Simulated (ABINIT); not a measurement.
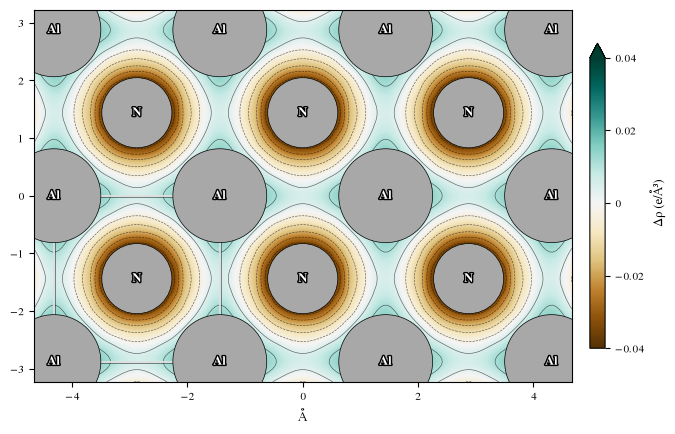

AlN. Difference of the valence pseudo-densities of two functionals at the same geometry, on the (101) plane of the calculation cell: LDA less r2SCAN.

Space group Fm-3m; a structure from a database of computed crystals, not necessarily the ambient phase.

Both computed with ABINIT (plane waves, PAW), on the same k-point mesh. Grey discs cover the atomic cores.

> What does the difference map show?

Against r2SCAN, LDA gives more density around Al (+0.007 e/Å³ on average at 1.0 Å from the nucleus), less density around N (−0.023 e/Å³ on average at 0.8 Å from the nucleus) and a change of −0.006 e/Å³ at the midpoint of Al–N.

Of two timed runs behind this (inputs of 2 atoms), the shorter took 33 s of wall time and the longer 2.1 min, on one thread of Arm Neoverse V1. The hosts were shared with other jobs.
